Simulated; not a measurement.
# A series of single points on Si

System: Si (2 atoms in the cell).
Method: DFT LDA, scalar-relativistic, plane waves, PAW, no spin polarisation.

The 8 runs differ only in the geometry, by a shift of atoms along one path in a fixed cell. The shift s is measured from run 5: Si1 moves along the Cartesian direction (0.00, 0.00, 1.00), and Si2 with it in fixed proportion. The structure derives from a Materials Project entry.

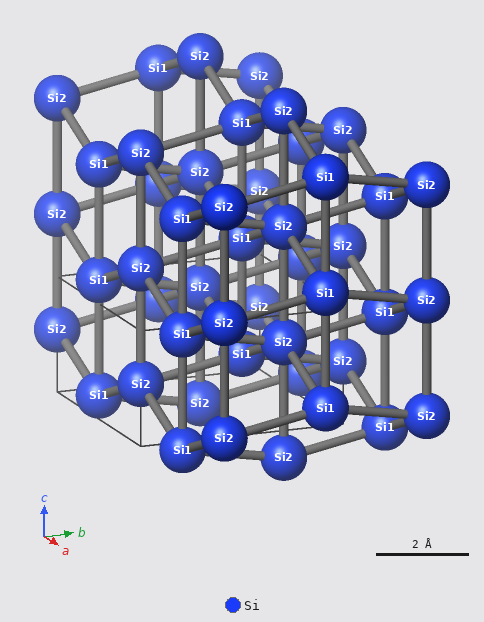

Figure 1. The structure of run 5 (ball-and-stick view of the cell 2 times as large as that of the calculation, set on its symmetry axes, repeated 2 × 1 × 3, seen slightly off an axis; atoms are numbered from 1 in the order of the input). An atom can appear more than once, as a periodic image.

**Input of run 5**
```yaml
crystal:
  lattice:
    - [-2.3824154513, 2.3824154513, 1.3052992358]
    - [2.3824154513, -2.3824154513, 1.3052992358]
    - [2.3824154513, 2.3824154513, -1.3052992358]
  atoms:
    - { symbol: Si, position: [0.2930935669, 0.7930935669, 0.5] }
    - { symbol: Si, position: [0.4569064331, 0.4569064331, 0.0] }
basis:
  ecutwfc: 420
kpoints:
  mp_grid: { grid: [26, 26, 26] }
hamiltonian:
  xc: lda
scf:
  occupations: { method: gaussian, width: 0.15 }
output:
  forces: true
  stress: true
  eigenvalues: true
```

Command:
```bash
dft run input.yaml --threads 2 --pin off --max-ram 5120MiB --backend cpu --events-out ev --progress --plain --runs-dir out
```

Run 2 differs from it as follows:
```diff
-    - { symbol: Si, position: [0.2930935669, 0.7930935669, 0.5] }
-    - { symbol: Si, position: [0.4569064331, 0.4569064331, 0.0] }
+    - { symbol: Si, position: [0.1925419107, 0.6925419107, 0.5] }
+    - { symbol: Si, position: [0.5574580893, 0.5574580893, 0.0] }
```

**Results, with one run withheld**

```csv
run,shift s of Si1 (Å),"free energy per atom, from the lowest run given (meV)",pressure (GPa),force along the path (eV/Å)
1,−0.4125,36.39,−0.53,0.095
2,−0.2625,?,?,?
3,−0.0750,0.00,−0.08,−0.122
4,−0.0375,3.36,−0.11,−0.233
5,0.0000,8.56,−0.17,−0.317
6,0.0750,21.87,−0.32,−0.363
7,0.1125,28.32,−0.40,−0.316
8,0.1500,33.40,−0.48,−0.220
```

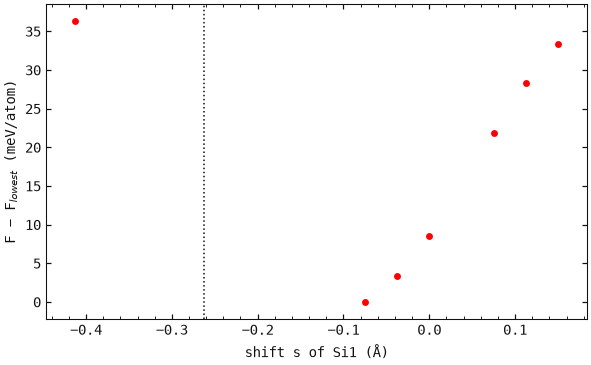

Figure 2. Free energy per atom of the runs given; the dotted line marks run 2.

Estimate the energy of run 2 from the others.

A cubic polynomial in the coordinate, fitted to the 7 runs given, misses them by at most 0.68 meV per atom. With x = s + 0.0268, it reads F = 5.3359 + 139.31 x + 264.95 x² − 790.97 x³ (meV per atom). At run 2 it gives −2.42 meV per atom, and the run itself gives 15.00. The slope of the fit gives a force −dF/ds of 0.235 eV/Å along the path (summed over the atoms that move), and the printed forces give 0.362 eV/Å. The fit has its minimum at s = −0.1819 Å.

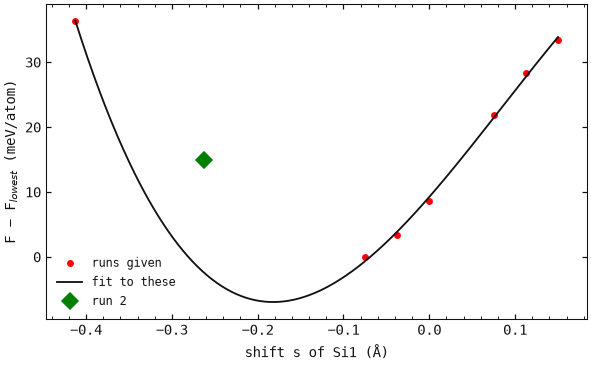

Figure 3. The fit and the withheld run.

**Output, shortened to warnings, some set-up lines, iterations and results (run 2)**
```
Basis set: ecut = 420 eV, 581 PW (Γ)
Symmetry: 8 space group operations
k-points: 2471 of 17576
Initial density: superposition of atomic densities (neutral atoms: chi_scale 0, normalization atom), corrected by the library's trained network
[...]
SCF iter   1: F=—  HF=-1216.855074 eV  |F-HF|=—  |Δ(HF+E_count)|=         —  Δρ=4.77e-3  dr2=5.69e-3  ethr=1.77e-3  ⟨swp⟩=5.0  Hψ=156642  notcnv=0
SCF iter   2: F=—  HF=-1216.853276 eV  |F-HF|=—  |Δ(HF+E_count)|=   1.80e-3  Δρ=2.79e-3  dr2=2.05e-3  ethr=7.11e-5  ⟨swp⟩=1.0  Hψ=39564  notcnv=0
SCF iter   3: F=—  HF=-1216.852351 eV  |F-HF|=—  |Δ(HF+E_count)|=   9.25e-4  Δρ=1.42e-4  dr2=5.87e-6  ethr=2.56e-5  ⟨swp⟩=2.0  Hψ=29410  notcnv=0
SCF iter   4: F=—  HF=-1216.852347 eV  |F-HF|=—  |Δ(HF+E_count)|=   3.24e-6  Δρ=3.65e-5  dr2=4.43e-7  ethr=7.34e-8  ⟨swp⟩=2.2  Hψ=28747  notcnv=0
SCF iter   5: F=-1216.852347 eV  HF=-1216.852347 eV  |F-HF|=6.96e-9  |Δ(HF+E_count)|=   1.95e-7  Δρ=6.02e-6  dr2=1.19e-8  ethr=5.54e-9  ⟨swp⟩=1.9  Hψ=26914  notcnv=0
SCF iter   6: F=-1216.852347 eV  HF=-1216.852347 eV  |F-HF|=2.27e-13  |Δ(HF+E_count)|=   5.12e-9  Δρ=3.90e-7  dr2=2.21e-11  ethr=1.49e-10  ⟨swp⟩=2.2  Hψ=69175  notcnv=0
SCF 1 converged in 6 iterations: F = -1216.852347 eV  dr2 = 2.21e-11
SCF converged after 6 iterations
Free energy (F): -1216.852347 eV
Harris-Foulkes:  -1216.852347 eV  (|F-HF|=2.27e-13)
Internal energy: -1216.843989 eV  (E = F + TS)
E sigma→0 (E₀):  -1216.848168 eV
Entropy (-TS):   -0.008358 eV (-4.179 meV/atom)
Fermi energy:    9.863497 eV
--- Per-component energies (eV) ---
  E_band       = 34.703489
  E_kinetic    = 83.391867
  E_local      = -4.838965  (includes V_loc(G=0)·N_el)
  E_nonlocal   = 53.371399
  E_hartree    = 2.328267
  E_xc         = -111.523663
  E_vxc        = -96.712031  (∫ρ·V_xc dr)
  E_paw        = -971.637168  (= ΣΔE_a)
  E_vpaw       = -5.165326  (= ΣTr[D̂ρ^β])
  E_aug_tail   = 0.000012  (compensation charges beyond the density's cutoff)
  E_ewald      = -268.104399
  E_core_change = 0.168661  (= ΣΔE_core)
  E_smearing   = -0.008358  (= −TS)
  E_closure    = 0.000000  (closes the sum)
  Σ components = -1216.852347   (vs F -1216.852347, Δ=0.00e0)
--- Forces (eV/Å), atoms counted from 1 ---
  atom   1  Si     0.00000000     0.00000000     0.18114902
  atom   2  Si     0.00000000     0.00000000    -0.18114902
  max |Σ_I F_I| component: 2.78e-17 eV/Å
--- Stress (GPa, compression-positive) ---
       -4.813389       0.000000       0.000000
        0.000000       5.270968       0.000000
        0.000000       0.000000      -1.167539
  P = ⅓ Tr σ = -0.2367 GPa (-2.367 kbar)
```

Run times: 8 timed runs behind this (LDA single point; inputs of 2 atoms) needed 17 to 25 s of wall time each (median 20 s), on 2 threads of virtual AMD Turin (Zen 5). The hosts were shared, and the program was a development build.
